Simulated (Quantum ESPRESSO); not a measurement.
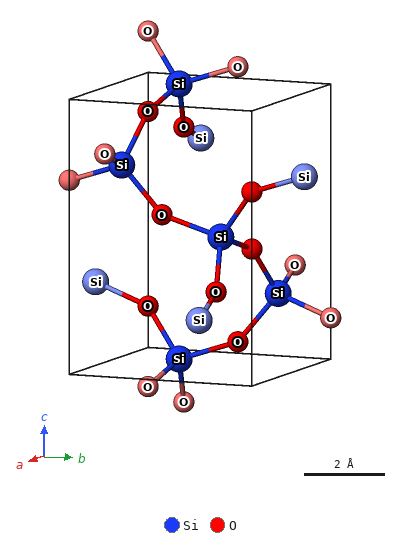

The structure (ball-and-stick view of the cell of the calculation, seen slightly off an axis; neighbours outside the cell are drawn fainter). An atom can appear more than once, as a periodic image.

# Density-of-states run of SiO2

SiO2 (12 atoms in the cell), computed with Kohn-Sham DFT of a periodic cell, PBE, PseudoDojo 0.4 SR PBE stringent, no spin polarisation (Quantum ESPRESSO 7.5).

The structure derives from an entry of the Crystallography Open Database.

**The input**
```
&CONTROL
  calculation = 'scf'
  prefix = 'pwscf'
  outdir = './tmp'
  pseudo_dir = './pseudo'
  tprnfor = .true.
  tstress = .true.
  disk_io = 'low'
/
&SYSTEM
  space_group = 92
  A = 4.982
  C = 6.963
  nat = 2
  ntyp = 2
  ecutwfc = 92
  nbnd = 43
  occupations = 'smearing'
  smearing = 'fd'
  degauss = 0.00183747
/
&ELECTRONS
  conv_thr = 2.4d-09
  electron_maxstep = 120
  mixing_beta = 0.5
/
ATOMIC_SPECIES
Si    28.0850 Si.upf
O     15.9990 O.upf
ATOMIC_POSITIONS crystal_sg
Si     0.7989700000    0.2010300000    0.7500000000
O      0.1034700000    0.2398900000    0.8218700000
K_POINTS automatic
5 5 3 0 0 0
```

**File nscf.in**
```
&CONTROL
  calculation = 'nscf'
  prefix = 'pwscf'
  outdir = './tmp'
  pseudo_dir = './pseudo'
  disk_io = 'low'
/
&SYSTEM
  space_group = 92
  A = 4.982
  C = 6.963
  nat = 2
  ntyp = 2
  ecutwfc = 92
  nbnd = 43
  occupations = 'tetrahedra_opt'
/
&ELECTRONS
  conv_thr = 1d-08
  electron_maxstep = 120
  mixing_beta = 0.5
/
ATOMIC_SPECIES
Si    28.0850 Si.upf
O     15.9990 O.upf
ATOMIC_POSITIONS crystal_sg
Si     0.7989700000    0.2010300000    0.7500000000
O      0.1034700000    0.2398900000    0.8218700000
K_POINTS automatic
8 8 5 0 0 0
```

**File dos.in**
```
&DOS
  prefix = 'pwscf'
  outdir = './tmp'
  fildos = 'dos.dat'
  Emin = -10
  Emax = 15
  DeltaE = 0.05
/
```

Run as:
```bash
OMP_NUM_THREADS=1 pw.x -in pw.in > pw.out
OMP_NUM_THREADS=1 pw.x -in nscf.in > nscf.out
OMP_NUM_THREADS=1 dos.x -in dos.in > dos.out
```

**Output**
```
This program is part of the open-source Quantum ESPRESSO suite
     for quantum simulation of materials; please cite
         "P. Giannozzi et al., J. Phys.:Condens. Matter 21 395502 (2009);
         "P. Giannozzi et al., J. Phys.:Condens. Matter 29 465901 (2017);
         "P. Giannozzi et al., J. Chem. Phys. 152 154105 (2020);
          URL
     in publications or presentations arising from this work. More details at

     G-vector sticks info
     --------------------
     sticks:   dense  smooth     PW     G-vecs:    dense   smooth      PW
     Sum        2593    2593    697               139041   139041   19649

     Using Slab Decomposition

     bravais-lattice index     =            6
     lattice parameter (alat)  =       9.4146  a.u.
     unit-cell volume          =    1166.2736 (a.u.)^3
     number of atoms/cell      =           12
     number of atomic types    =            2
     number of electrons       =        64.00
     number of Kohn-Sham states=           43
     kinetic-energy cutoff     =      92.0000  Ry
     charge density cutoff     =     368.0000  Ry
     scf convergence threshold =      2.4E-09
     mixing beta               =       0.5000
     number of iterations used =            8  plain     mixing
     Exchange-correlation= PBE
                           (   1   4   3   4   0   0   0)

     celldm(1)=   9.414616  celldm(2)=   0.000000  celldm(3)=   1.397631
     celldm(4)=   0.000000  celldm(5)=   0.000000  celldm(6)=   0.000000

     crystal axes: (cart. coord. in units of alat)
               a(1) = (   1.000000   0.000000   0.000000 )
               a(2) = (   0.000000   1.000000   0.000000 )
               a(3) = (   0.000000   0.000000   1.397631 )

     reciprocal axes: (cart. coord. in units 2 pi/alat)
               b(1) = (  1.000000  0.000000  0.000000 )
               b(2) = (  0.000000  1.000000  0.000000 )
               b(3) = (  0.000000  0.000000  0.715496 )

     PseudoPot. # 1 for Si read from file:
     Si.upf
     Pseudo is Norm-conserving + core correction, Zval =  4.0
     Generated using ONCVPSP code by D. R. Hamann
     Using radial grid of 1510 points,  6 beta functions with:
                l(1) =   0
                l(2) =   0
                l(3) =   1
                l(4) =   1
                l(5) =   2
                l(6) =   2

     PseudoPot. # 2 for O  read from file:
     O.upf
     Pseudo is Norm-conserving + core correction, Zval =  6.0
     Generated using ONCVPSP code by D. R. Hamann
     Using radial grid of  936 points,  5 beta functions with:
                l(1) =   0
                l(2) =   0
                l(3) =   1
                l(4) =   1
                l(5) =   2

     atomic species   valence    mass     pseudopotential
     Si                4.00    28.08500     Si( 1.00)
     O                 6.00    15.99900     O ( 1.00)

      8 Sym. Ops. (no inversion) found ( 6 have fractional translation)

   Cartesian axes

     site n.     atom                  positions (alat units)
         1        Si     tau(   1) = (   0.7010300   0.7010300   0.6988157  )
         2        Si     tau(   2) = (   0.2989700   0.2989700   0.0000000  )
         3        Si     tau(   3) = (   0.2010300   0.7989700   0.3494079  )
         4        Si     tau(   4) = (   0.7989700   0.2010300   1.0482236  )
         5        O      tau(   5) = (   0.1034700   0.2398900   1.1486714  )
         6        O      tau(   6) = (   0.8965300   0.7601100   0.4498556  )
         7        O      tau(   7) = (   0.2601100   0.6034700   0.1004478  )
         8        O      tau(   8) = (   0.7398900   0.3965300   0.7992635  )
         9        O      tau(   9) = (   0.3965300   0.7398900   0.5983680  )
        10        O      tau(  10) = (   0.6034700   0.2601100   1.2971837  )
        11        O      tau(  11) = (   0.2398900   0.1034700   0.2489601  )
        12        O      tau(  12) = (   0.7601100   0.8965300   0.9477758  )

     number of k points=    12  Fermi-Dirac smearing, width (Ry)=  0.0018
                       cart. coord. in units 2pi/alat
        k(    1) = (   0.0000000   0.0000000   0.0000000), wk =   0.0266667
        k(    2) = (   0.0000000   0.0000000   0.2384987), wk =   0.0533333
        k(    3) = (   0.0000000   0.2000000   0.0000000), wk =   0.1066667
        k(    4) = (   0.0000000   0.2000000   0.2384987), wk =   0.2133333
        k(    5) = (   0.0000000   0.4000000   0.0000000), wk =   0.1066667
        k(    6) = (   0.0000000   0.4000000   0.2384987), wk =   0.2133333
        k(    7) = (   0.2000000   0.2000000   0.0000000), wk =   0.1066667
        k(    8) = (   0.2000000   0.2000000   0.2384987), wk =   0.2133333
        k(    9) = (   0.2000000   0.4000000   0.0000000), wk =   0.2133333
        k(   10) = (   0.2000000   0.4000000   0.2384987), wk =   0.4266667
        k(   11) = (   0.4000000   0.4000000   0.0000000), wk =   0.1066667
        k(   12) = (   0.4000000   0.4000000   0.2384987), wk =   0.2133333

     Dense  grid:   139041 G-vectors     FFT dimensions: (  60,  60,  96)

     Initial potential from superposition of free atoms

     starting charge      63.9975, renormalised to      64.0000
     Starting wfcs are   48 randomized atomic wfcs

     Self-consistent Calculation

     iteration #  1     ecut=    92.00 Ry     beta= 0.50
     Davidson diagonalization with overlap
     ethr =  1.00E-02,  avg # of iterations =  3.8

     total energy              =    -299.41192507 Ry
     estimated scf accuracy    <       3.16590373 Ry

     iteration #  2     ecut=    92.00 Ry     beta= 0.50
     Davidson diagonalization with overlap
     ethr =  4.95E-03,  avg # of iterations =  2.0

     total energy              =    -300.28907863 Ry
     estimated scf accuracy    <       0.26438245 Ry

     iteration #  3     ecut=    92.00 Ry     beta= 0.50
     Davidson diagonalization with overlap
     ethr =  4.13E-04,  avg # of iterations =  4.7

     total energy              =    -300.31381756 Ry
     estimated scf accuracy    <       0.02999762 Ry

     iteration #  4     ecut=    92.00 Ry     beta= 0.50
     Davidson diagonalization with overlap
     ethr =  4.69E-05,  avg # of iterations =  6.5

     total energy              =    -300.31903618 Ry
     estimated scf accuracy    <       0.01580937 Ry

     iteration #  5     ecut=    92.00 Ry     beta= 0.50
     Davidson diagonalization with overlap
     ethr =  2.47E-05,  avg # of iterations =  2.3

     total energy              =    -300.32012194 Ry
     estimated scf accuracy    <       0.00117589 Ry

     iteration #  6     ecut=    92.00 Ry     beta= 0.50
     Davidson diagonalization with overlap
     ethr =  1.84E-06,  avg # of iterations =  9.8

     total energy              =    -300.32038945 Ry
     estimated scf accuracy    <       0.00003432 Ry

     iteration #  7     ecut=    92.00 Ry     beta= 0.50
     Davidson diagonalization with overlap
     ethr =  5.36E-08,  avg # of iterations =  3.2

     total energy              =    -300.32040417 Ry
     estimated scf accuracy    <       0.00003211 Ry

     iteration #  8     ecut=    92.00 Ry     beta= 0.50
     Davidson diagonalization with overlap
     ethr =  5.02E-08,  avg # of iterations =  2.0

     total energy              =    -300.32041343 Ry
     estimated scf accuracy    <       0.00000401 Ry

     iteration #  9     ecut=    92.00 Ry     beta= 0.50
     Davidson diagonalization with overlap
     ethr =  6.26E-09,  avg # of iterations =  2.0

     total energy              =    -300.32041404 Ry
     estimated scf accuracy    <       0.00000005 Ry

     iteration # 10     ecut=    92.00 Ry     beta= 0.50
     Davidson diagonalization with overlap
     ethr =  7.20E-11,  avg # of iterations =  3.0

     total energy              =    -300.32041406 Ry
     estimated scf accuracy    <          5.0E-09 Ry

     iteration # 11     ecut=    92.00 Ry     beta= 0.50
     Davidson diagonalization with overlap
     ethr =  7.78E-12,  avg # of iterations =  3.1

     End of self-consistent calculation

          k = 0.0000 0.0000 0.0000 ( 17417 PWs)   bands (ev):

   -18.0981 -17.1933 -17.1933 -16.0188 -15.9670 -15.9637 -15.9506 -15.9506
    -8.2073  -6.0908  -6.0908  -4.4935  -4.3717  -4.3717  -3.8868  -3.7218
    -1.6297  -1.6143  -1.6143  -1.0647  -0.9763  -0.7070  -0.4954  -0.4545
    -0.4545   0.0248   0.0248   0.1429   0.6771   1.0671   1.0671   1.3364
     7.1279  10.2271  10.2271  10.6272  10.6272  11.0389  11.3684  12.5179
    12.5406  12.5406  12.7550

          k = 0.0000 0.0000 0.2385 ( 17380 PWs)   bands (ev):

   -17.9863 -17.6675 -16.6562 -16.2029 -15.9637 -15.9595 -15.9563 -15.9523
    -7.8976  -7.0977  -5.1954  -4.6586  -4.3052  -4.2025  -4.0533  -3.8938
    -1.5654  -1.5513  -1.4070  -1.0159  -0.8721  -0.6801  -0.6639  -0.5989
    -0.5235  -0.4512   0.3489   0.6170   0.7588   0.7737   0.9898   1.1381
     7.7189   9.0919  10.5431  10.9337  11.0818  11.1274  11.2022  12.0341
    12.1817  12.3564  12.7637

          k = 0.0000 0.2000 0.0000 ( 17373 PWs)   bands (ev):

   -18.0153 -17.2782 -17.0938 -16.0958 -16.0235 -15.9882 -15.9630 -15.9515
    -7.9935  -6.3009  -5.8624  -4.4779  -4.3963  -4.2993  -3.9185  -3.7490
    -1.8448  -1.5458  -1.4679  -0.9909  -0.9787  -0.7590  -0.6665  -0.4507
    -0.3943  -0.1532   0.1627   0.1742   0.6129   0.9291   1.0294   1.2161
     7.5395  10.3256  10.3465  10.6590  10.6903  11.2250  11.3741  11.4205
    12.4264  12.6850  12.7271

          k = 0.0000 0.2000 0.2385 ( 17394 PWs)   bands (ev):

   -17.9128 -17.6246 -16.6974 -16.2937 -15.9894 -15.9832 -15.9596 -15.9541
    -7.7260  -7.0282  -5.1991  -4.6679  -4.2623  -4.2014  -4.0482  -3.9036
    -1.7172  -1.5079  -1.3807  -1.1927  -0.9073  -0.7909  -0.5876  -0.4874
    -0.4501  -0.3746   0.2279   0.5077   0.6570   0.7936   0.8834   1.1825
     8.0570   9.2992  10.5440  10.9485  11.0423  11.2236  11.2696  11.5485
    11.8561  12.2505  12.7079

          k = 0.0000 0.4000 0.0000 ( 17340 PWs)   bands (ev):

   -17.7925 -17.5081 -16.8182 -16.4406 -16.0308 -16.0222 -15.9588 -15.9544
    -7.4597  -6.8245  -5.3254  -4.8000  -4.2187  -4.0715  -4.0412  -3.8501
    -1.8486  -1.5221  -1.3508  -1.2788  -0.9625  -0.8595  -0.7877  -0.4584
    -0.3531  -0.1613   0.0614   0.5088   0.5372   0.7565   0.9211   0.9260
     8.5444   9.7975  10.6011  10.6524  10.9996  11.0465  11.3043  11.7308
    11.7954  12.3386  12.3452

          k = 0.0000 0.4000 0.2385 ( 17385 PWs)   bands (ev):

   -17.7342 -17.5962 -16.7171 -16.5353 -16.0163 -16.0132 -15.9576 -15.9554
    -7.3434  -7.0419  -5.0744  -4.8135  -4.1568  -4.1127  -4.0793  -3.9631
    -1.8548  -1.6829  -1.2472  -1.2198  -0.9296  -0.8697  -0.6611  -0.5024
    -0.3993  -0.3370   0.2481   0.3545   0.4730   0.5448   1.0488   1.1700
     8.8969   9.6878  10.3127  10.6302  10.7577  11.0135  11.4320  11.5596
    11.6961  11.9974  12.6837

          k = 0.2000 0.2000 0.0000 ( 17392 PWs)   bands (ev):

   -17.9312 -17.1826 -17.1780 -16.2149 -16.0275 -15.9877 -15.9874 -15.9720
    -7.7820  -6.1012  -6.0655  -4.6759  -4.2881  -4.1575  -3.9036  -3.7475
    -1.8123  -1.6950  -1.4264  -0.9336  -0.9248  -0.8737  -0.6344  -0.5676
    -0.5277  -0.0997   0.1051   0.3773   0.4889   0.8710   0.9189   1.1296
     7.9223  10.2274  10.5980  10.6435  10.7339  11.1173  11.4218  11.9034
    11.9608  12.2777  12.7062

          k = 0.2000 0.2000 0.2385 ( 17388 PWs)   bands (ev):

   -17.8363 -17.5691 -16.7503 -16.3845 -15.9991 -15.9860 -15.9832 -15.9761
    -7.5453  -6.9163  -5.2870  -4.7930  -4.2170  -4.0986  -4.0191  -3.8741
    -1.7826  -1.5206  -1.4038  -1.2935  -0.9567  -0.8506  -0.5579  -0.4741
    -0.3560  -0.2215   0.0508   0.4506   0.5165   0.7525   0.8894   1.1499
     8.3864   9.4915  10.6071  10.9283  11.0505  11.2223  11.2565  11.4536
    11.8711  12.3388  12.5029

          k = 0.2000 0.4000 0.0000 ( 17368 PWs)   bands (ev):

   -17.7048 -17.4150 -16.9097 -16.5415 -16.0329 -16.0228 -15.9855 -15.9821
    -7.2526  -6.6183  -5.5706  -5.0511  -4.0803  -3.9515  -3.9361  -3.7848
    -1.8008  -1.5843  -1.4874  -1.3391  -0.9654  -0.8483  -0.6949  -0.5643
    -0.5236  -0.2571   0.1897   0.5324   0.5695   0.6681   0.8131   0.9038
     8.8509   9.9571  10.3984  10.6652  11.0843  11.1928  11.3879  11.7711
    12.0990  12.3805  12.4697

          k = 0.2000 0.4000 0.2385 ( 17377 PWs)   bands (ev):

   -17.6484 -17.5104 -16.8011 -16.6253 -16.0209 -16.0169 -15.9864 -15.9853
    -7.1394  -6.8443  -5.3233  -5.0804  -4.0502  -3.9900  -3.9636  -3.8697
    -1.8549  -1.6968  -1.3186  -1.3030  -1.0654  -0.9656  -0.6005  -0.3962
    -0.3629  -0.2556   0.1457   0.3024   0.3587   0.5547   0.9978   1.0893
     9.1903   9.8778  10.4012  10.7317  10.8978  11.1189  11.3733  11.5059
    11.7901  11.9461  12.6402

          k = 0.4000 0.4000 0.0000 ( 17366 PWs)   bands (ev):

   -17.4673 -17.1662 -17.1539 -16.8227 -16.0352 -16.0259 -16.0189 -16.0127
    -6.7368  -6.1651  -6.0633  -5.5402  -3.8829  -3.8261  -3.7425  -3.6842
    -1.7240  -1.6148  -1.5715  -1.4223  -1.1231  -1.0362  -0.8830  -0.8101
    -0.3577  -0.0136  -0.0057   0.3300   0.6633   0.7196   0.7504   0.8401
     9.5629  10.2036  10.3569  10.3667  11.2661  11.2798  11.4815  11.7231
    12.5758  12.6041  12.6809

          k = 0.4000 0.4000 0.2385 ( 17380 PWs)   bands (ev):

   -17.4255 -17.3131 -17.0000 -16.8726 -16.0300 -16.0246 -16.0212 -16.0173
    -6.6524  -6.4317  -5.7772  -5.5799  -3.8701  -3.8442  -3.7882  -3.7514
    -1.8116  -1.7034  -1.4901  -1.3974  -1.1804  -1.0183  -0.7611  -0.6134
    -0.2097  -0.1094   0.0711   0.1416   0.4549   0.6300   0.8735   0.9037
     9.8791  10.3110  10.5302  10.6749  11.1244  11.3152  11.3864  11.4719
    11.6974  11.8683  12.2910

     the Fermi energy is     5.1733 ev

!    total energy              =    -300.32041406 Ry
     estimated scf accuracy    <          1.0E-09 Ry
     smearing contrib. (-TS)   =       0.00000000 Ry
     internal energy E=F+TS    =    -300.32041406 Ry

     The total energy is F=E-TS. E is the sum of the following terms:
     one-electron contribution =    -181.50197096 Ry
     hartree contribution      =     122.63561953 Ry
     xc contribution           =     -81.53355044 Ry
     ewald contribution        =    -159.92051220 Ry

     convergence has been achieved in  11 iterations

     Forces acting on atoms (cartesian axes, Ry/au):

     atom    1 type  1   force =    -0.00420339   -0.00420339    0.00000000
     atom    2 type  1   force =     0.00420339    0.00420339   -0.00000000
     atom    3 type  1   force =    -0.00420339    0.00420339    0.00000000
     atom    4 type  1   force =     0.00420339   -0.00420339    0.00000000
     atom    5 type  2   force =     0.00310107   -0.00300624   -0.01443243
     atom    6 type  2   force =    -0.00310107    0.00300624   -0.01443243
     atom    7 type  2   force =     0.00300624    0.00310107   -0.01443243
     atom    8 type  2   force =    -0.00300624   -0.00310107   -0.01443243
     atom    9 type  2   force =    -0.00310107   -0.00300624    0.01443243
     atom   10 type  2   force =     0.00310107    0.00300624    0.01443243
     atom   11 type  2   force =    -0.00300624    0.00310107    0.01443243
     atom   12 type  2   force =     0.00300624   -0.00310107    0.01443243

     Total force =     0.044237     Total SCF correction =     0.000023

     Computing stress (Cartesian axis) and pressure

          total   stress  (Ry/bohr**3)                   (kbar)     P=       60.43
   0.00039668   0.00000000   0.00000000           58.35        0.00        0.00
   0.00000000   0.00039668   0.00000000            0.00       58.35        0.00
   0.00000000   0.00000000   0.00043898            0.00        0.00       64.58

=------------------------------------------------------------------------------=
   JOB DONE.
=------------------------------------------------------------------------------=
```

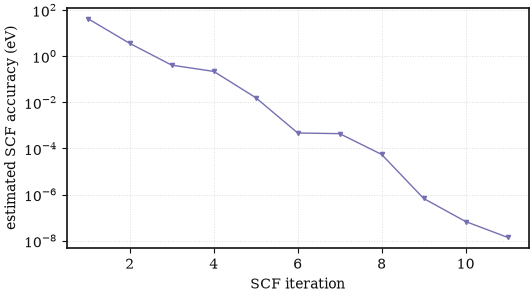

Convergence of the self-consistent field: estimated SCF accuracy against the iteration. The field takes 11 iterations in all.

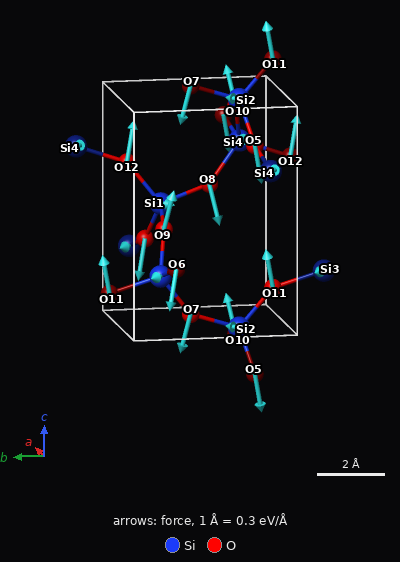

Forces on the atoms as teal arrows (ball-and-stick view of the cell of the calculation, seen at an oblique angle; neighbours outside the cell are drawn fainter; atoms are numbered from 1 in the order of the input). The largest act on all 8 O atoms (0.39 eV/Å); all 4 Si atoms (0.15 eV/Å). The geometry is not a stationary point of this energy.

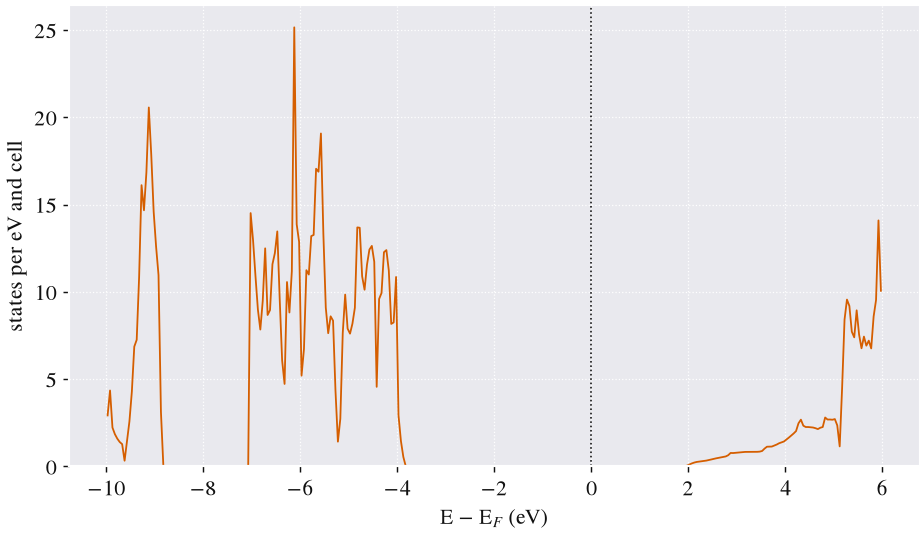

Density of states from the levels on the mesh of the run, whose fine structure reflects that mesh, with energies from the Fermi level of the run. At the top of the window the curve may fall because the computed bands end.

**Summary**

| quantity | value |
| --- | --- |
| outcome | converged |
| space group (tolerance 0.01 Å) | P4₁2₁2 (92) |
| electrons treated | 64 |
| free energy | −4086.0674 eV |
| Fermi energy | 5.173 eV |
| gap on the k-point mesh | 5.79 eV |
| pressure | 6.04 GPa |
| largest force (length of the vector) | 0.387 eV/Å |
| hardware | 1 thread of AMD EPYC (Zen 3), 24 GiB of memory available, shared host |
| wall time | 9.1 min |
| peak memory | 0.66 GiB |

**Remarks**

Further notes kept with the run: eigenvalues not converged. The cell is under a pressure of 6.0 GPa at this level, so it is not at its volume of zero pressure.
